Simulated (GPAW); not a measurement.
The GPAW input:

```python
from ase import Atoms
from ase.dft.bandgap import bandgap
from ase.io import write
from ase.units import GPa
from gpaw import GPAW, PW

atoms = Atoms(['Mo', 'Mo', 'S', 'S', 'S', 'S'],
              cell=[[3.169, 0.0, 0.0],
                    [-1.5845, 2.7444345046, 0.0],
                    [0.0, 0.0, 12.324]],
              scaled_positions=[[0.6666666667, 0.3333333333, 0.75],
                                [0.3333333333, 0.6666666667, 0.25],
                                [0.6666666667, 0.3333333333, 0.377],
                                [0.3333333333, 0.6666666667, 0.877],
                                [0.6666666667, 0.3333333333, 0.123],
                                [0.3333333333, 0.6666666667, 0.623]],
              pbc=True)

calc = GPAW(mode=PW(600),
            xc='MGGA_X_R2SCAN+MGGA_C_R2SCAN',
            kpts={'size': (6, 6, 2), 'gamma': True},
            occupations={'name': 'fermi-dirac', 'width': 0.05},
            nbands=46,
            convergence={'density': 1e-05, 'energy': 1e-05},
            maxiter=150,
            txt='gpaw.txt')
atoms.calc = calc
energy = atoms.get_potential_energy()
forces = atoms.get_forces()
stress = atoms.get_stress()
calc.write('gs.gpw')
write('result.traj', atoms)
print(f'Energy: {energy:.6f} eV')
print('Forces (eV/A):')
print(forces.round(4))
print('Stress (GPa):', (stress / GPa).round(3))
print('Fermi level:', round(calc.get_fermi_level(), 4), 'eV')
print(f'Gap: {bandgap(calc)[0]:.4f} eV, direct: {bandgap(calc, direct=True)[0]:.4f} eV')

path = atoms.cell.bandpath('GMKGALHA,LM,KH', npoints=60, eps=1e-4)
bs_calc = calc.fixed_density(kpts=path, symmetry='off', nbands=69,
                             convergence={'bands': 'CBM+6.0', 'eigenstates': 1e-6}, txt='bands.txt')
bs = bs_calc.band_structure()
bs.write('bs.json')
print(f'Gap on the path: {bandgap(bs_calc)[0]:.4f} eV')
```

System: MoS2, space group P6_3/mmc (No. 194), 6 atoms in the cell.

Computed with GPAW 26.7.0: r2SCAN, GPAW PAW data sets (gpaw-data 1.2.1), no spin polarisation, no spin-orbit coupling, 6×6×2 k mesh, 600 eV cutoff.

Predict the main features of the band structure. The path is Γ–M–K–Γ|A–L–H–A|L–M|K–H.

The material is gapped. The gap along this path is 0.98 eV and indirect, from the valence-band top at Γ to the conduction-band bottom between K and Γ; the smallest direct gap is 1.75 eV, at K. The top valence level at Γ is a single band, not degenerate (spin aside). The top valence band spans 1.7 eV and the lowest conduction band 1.3 eV. The direct gaps are 2.99 eV at M, 1.75 eV at K and 1.84 eV at H.

The PAW data sets were made with another functional. Spin-orbit coupling is left out, which matters for Mo. LDA, GGA and most meta-GGA functionals understate gaps.

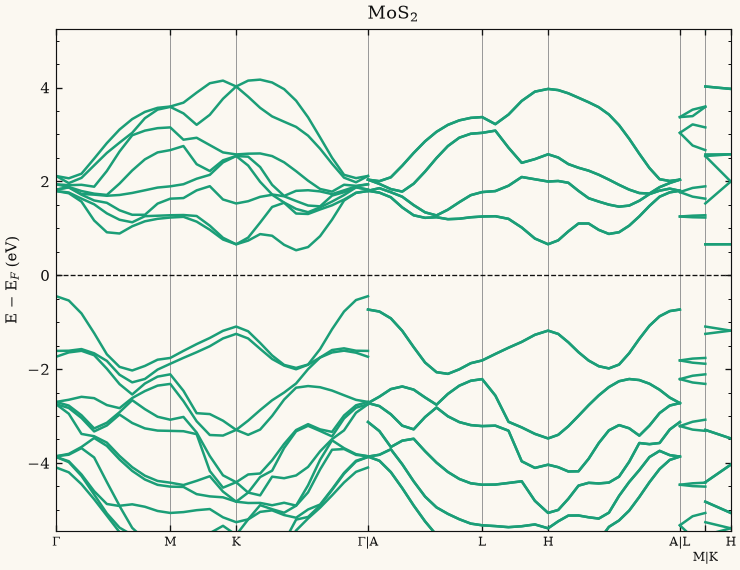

Band structure. Energies are counted from the Fermi level.

Cost: the r2SCAN band structure behind this (6 atoms in its input) took 17 min of wall time on one thread of Arm Neoverse N1. The host was shared with other jobs.
